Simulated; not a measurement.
Input

```
crystal:
  lattice:
    - [4.8926114005, 0.0, 0.0]
    - [-2.4463057002, 4.2371257637, 0.0]
    - [0.0, 0.0, 6.16142057]
  atoms:
    - { symbol: Sc, position: [0.0, 0.0, 0.0] }
    - { symbol: Sc, position: [0.0, 0.0, 0.5] }
    - { symbol: Sc, position: [0.3333333333, 0.6666666667, 0.75] }
    - { symbol: Sc, position: [0.6666666667, 0.3333333333, 0.25] }
    - { symbol: Al, position: [0.3333333333, 0.6666666667, 0.25] }
    - { symbol: Al, position: [0.6666666667, 0.3333333333, 0.75] }
basis:
  ecutwfc: 420
kpoints:
  mp_grid: { grid: [12, 12, 6] }
hamiltonian:
  xc: pbesol
scf:
  occupations: { method: gaussian, width: 0.1 }
output:
  forces: true
  stress: true
  eigenvalues: true
  write_density: true
  write_potential: true
  elf: true
  volumetric_format: npy
```

Launched as:

```sh
dft run input.yaml --threads 1 --pin off --max-ram 2560MiB --backend cpu --events-out ev --progress --plain --runs-dir out
```

Below, planes, directions and counts refer to the conventional cell (a = 4.89 Å, b = 4.89 Å, c = 6.16 Å, α = 90.00°, β = 90.00°, γ = 120.00°).

Space group P6₃/mmc; a cell that goes back to a database of computed crystals (as listed there, or changed since), not necessarily the ambient phase; computed pressure about −2 GPa in this cell.

Theory: DFT PBEsol, scalar-relativistic, plane waves, PAW.

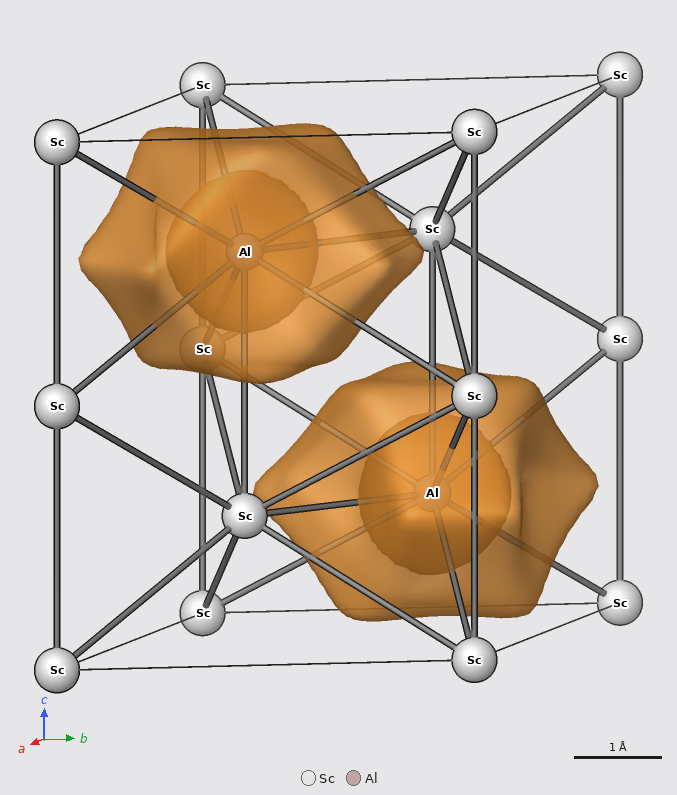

Sc2Al. Isosurface of the electron localisation function at 0.6 (orange), seen slightly off an axis. Core shells and regions of very low density are left out. Sticks mark near contacts.

Describe the localisation domains.

The ELF exceeds this value in two regions wrapped around Al (the valence shell of each), counted in one cell of 6 atoms. Regions shared between cells count once.

Values along some short contacts:
Sc–Al (2.82 Å): the ELF peaks at about 0.65 in the valence shell of Al, 1.1 Å from its nucleus, and is about 0.30 at the midpoint. Sc–Sc (3.08 Å): the ELF is about 0.15 at the midpoint: no localised pair shows between them.

Does the calculation give a band gap?

It is gapless in this calculation (a metal or semimetal).

Time and hardware: the PBEsol single point behind this (6 atoms in its input) took 18 s (wall time) on one thread of Intel Xeon at 2.7 GHz, with a peak memory of 0.53 GiB. The host was shared with other jobs. The program was a development build.
